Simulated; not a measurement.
System: Os.

Computed with an electronic-structure code: structures of one element relaxed from several starts, energies per atom over the lowest found; plane waves with PAW datasets, scalar-relativistic, 0 K, zero pressure, differences under 4 meV/atom not resolved, mostly without spin and no moment found where it was tried; k meshes differ from cell to cell, which blurs steps of a few meV. Level: PBE.

- wave cutoff: 420 eV

The lowest cell of each common structure type is shown, the nine lowest types at most, among those that were run; symmetric cells are held by their symmetry and may be saddle points.

Predict the energies of relaxed structures above the lowest found. The cases: hcp; A15; omega; beta-tin; bcc; dhcp; simple hexagonal; fcc; 9R (Sm type).

The lowest is hcp; among the types shown, next comes 9R (Sm type), from 44.1 meV/atom up. In rising order: hcp (0.0); 9R (Sm type) (44.1); dhcp (98.0); fcc (135.4); omega (350.2); A15 (624.6); bcc (884.7); simple hexagonal (1154.6); beta-tin (1199.5), in meV/atom.

```
       structure  energy above the lowest (meV/atom)  volume per atom (Å³)
             hcp                                 0.0                 14.28
             A15                               624.6                 14.79
           omega                               350.2                 14.68
        beta-tin                              1199.5                 16.18
             bcc                               884.7                 14.77
            dhcp                                98.0                 14.32
simple hexagonal                              1154.6                 15.79
             fcc                               135.4                 14.33
    9R (Sm type)                                44.1                 14.31
```

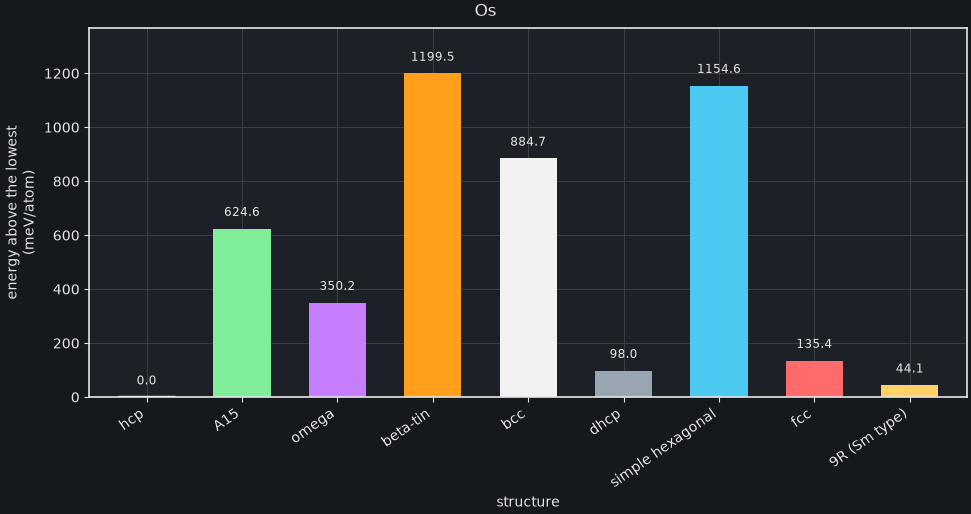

Caveats: the lowest cell of this level need not be the phase observed; 9 cells of other types, from 229 meV/atom up, lie in this range and aren't shown; no spin-orbit coupling, which matters for this element.

Timing: 23 timed runs behind this (PBE cell relaxation) took 4.8 s to 7.1 min of wall time each (median 84 s), on 1 to 4 threads (processor not recorded). The program was a development build.
